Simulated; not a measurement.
The structure in question:

```cif
data_structure
_symmetry_space_group_name_H-M 'P 1'
_symmetry_Int_Tables_number 1
_cell_length_a 5.0150
_cell_length_b 5.0150
_cell_length_c 3.3107
_cell_angle_alpha 90.000
_cell_angle_beta 90.000
_cell_angle_gamma 90.000
_cell_volume 83.27
loop_
_atom_site_label
_atom_site_type_symbol
_atom_site_fract_x
_atom_site_fract_y
_atom_site_fract_z
_atom_site_occupancy
Hf1 Hf 0.00000 0.00000 0.00000 1
Hf2 Hf 0.50000 0.50000 0.50000 1
N1 N 0.19895 0.80105 0.50000 1
N2 N 0.30105 0.30105 0.00000 1
N3 N 0.69895 0.69895 0.00000 1
N4 N 0.80105 0.19895 0.50000 1
```

Question: What would you see if this were drawn?

Answer: Its composition is HfN₂. The atoms follow space group P4_2/mnm (No. 136); the Bravais lattice is primitive tetragonal. It adopts the structure known as rutile. One cell contains 2 Hf, 4 N, 6 atoms in all. The polyhedra are HfN6 octahedra; they share corners and edges. Hf bonds to six N in a distorted octahedral arrangement at 2.14 to 2.18 Å. N is coordinated by three Hf at 2.14 to 2.18 Å. Some metal-metal contacts may not be counted. The bonds build a three-dimensional framework.

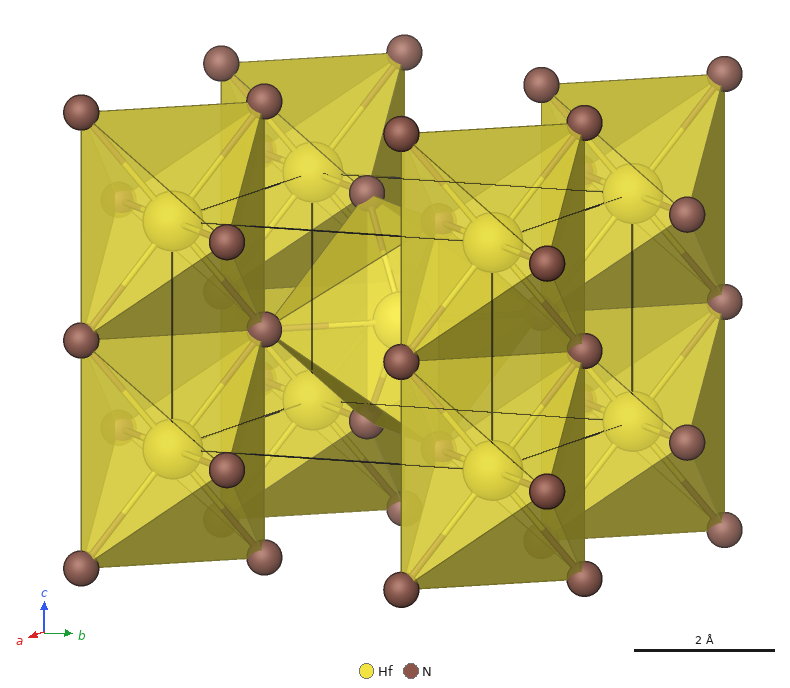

Polyhedral drawing of the structure, looking slightly off an axis. One conventional unit cell is outlined, and atoms on its boundary appear in each equivalent place. Some atoms of the next cells are drawn as well.

Its origin is a structure listed in the Materials Project, with elements exchanged, so it need not be a known form of the compound. Atoms and cell were optimised with DFT PBE, scalar-relativistic, plane waves, PAW.

Cost: the PBE cell relaxation behind this (6 atoms in its input) needed 2.6 min on one thread of Intel Xeon Platinum 8259CL (Skylake/Cascade Lake), with a peak memory of 0.63 GiB. Command: `dft run input.yaml --threads 1 --pin off --max-ram 2560MiB --backend cpu --events-out ev --progress --plain --runs-dir out`. The host was shared with other jobs. The program was a development build.
